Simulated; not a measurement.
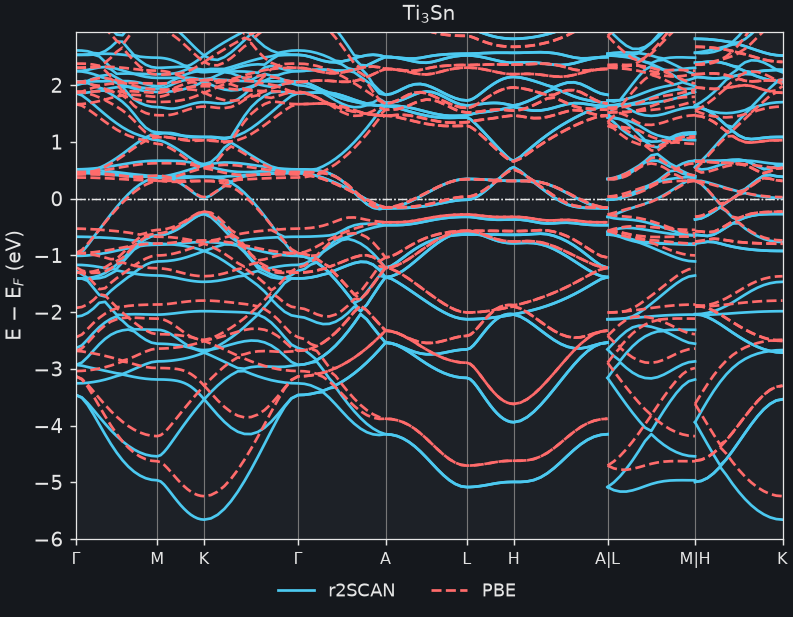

Band structures of Ti$_{3}$Sn, space group P6_3/mmc (No. 194), 8 atoms in the cell, by two methods on the same cell. Each is counted from its own Fermi level.

**What changes from one method to the other?**

Both give a metal. The 12 bands that come within 1 eV of the Fermi level differ by 0.06 eV on average and by 0.22 eV at most (between Γ and A).

Settings. r2SCAN: DFT r2SCAN, scalar-relativistic, plane waves, PAW, no spin polarisation, 6×6×8 k mesh, 500 eV cutoff, Gaussian smearing of 0.1 eV. PBE: DFT PBE, scalar-relativistic, plane waves, PAW, no spin polarisation, 6×6×8 k mesh, 420 eV cutoff.

Of two timed runs behind this (inputs of 8 atoms), the shorter took 2.2 min of wall time and the longer 3.2 min, on one thread of Arm Neoverse V2. The hosts were shared, and the program was a development build.
